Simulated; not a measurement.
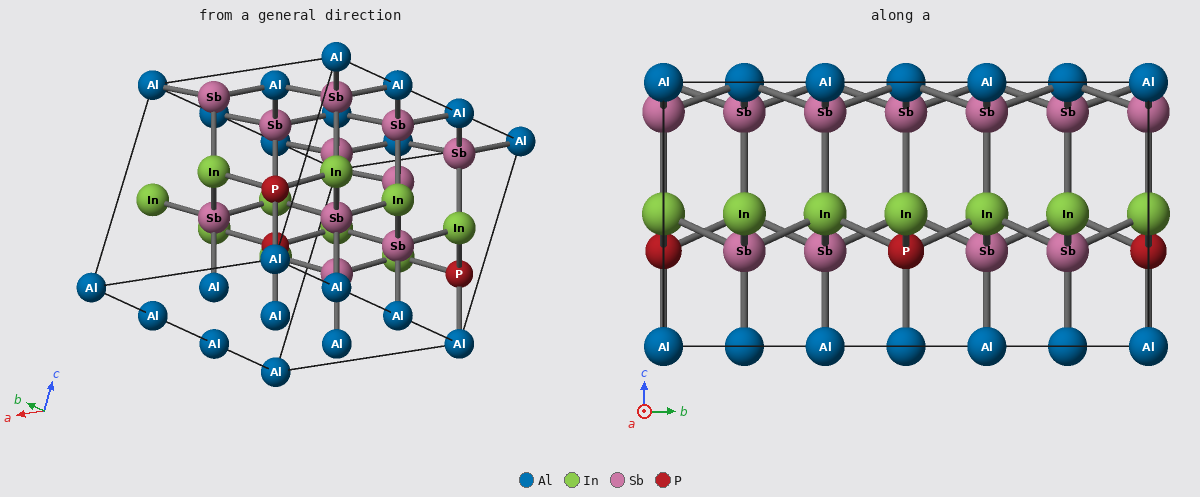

The image is a ball-and-stick drawing of a crystal, viewed from a general direction and along the a axis. The conventional unit cell is outlined; an atom on or near a face, edge or corner is repeated at each equivalent position.

Determine the stoichiometry.

Al$_{3}$In$_{3}$Sb$_{5}$P. The cell holds 6 Al, 6 In, 10 Sb, 2 P, counting shared atoms by their share.

State the lattice type.

Base-centred monoclinic.

Describe the coordination of P.

Three In and one Al in a tetrahedral arrangement.

To which atoms is each In bonded?

Three Sb and one P in a tetrahedral arrangement.

How do the bonded atoms link up through the crystal?

The bonds build a three-dimensional framework.

Origin of the cell: a structure listed in the Materials Project, with elements exchanged, so it need not be a known form of the compound. Earlier steps of the study, as a rule a relaxation of our own, may have changed the cell and positions, so they can lie some per cent off the listed ones. It was set up as input for a calculation with the program.

Time and hardware: the r2SCAN cell relaxation behind this (12 atoms in its input) was stopped at its time limit after 6.2 min of wall time on 2 threads of Arm Neoverse V2, with a peak memory of 2.4 GiB. The host was shared, so the time is rough. The program was a development build.
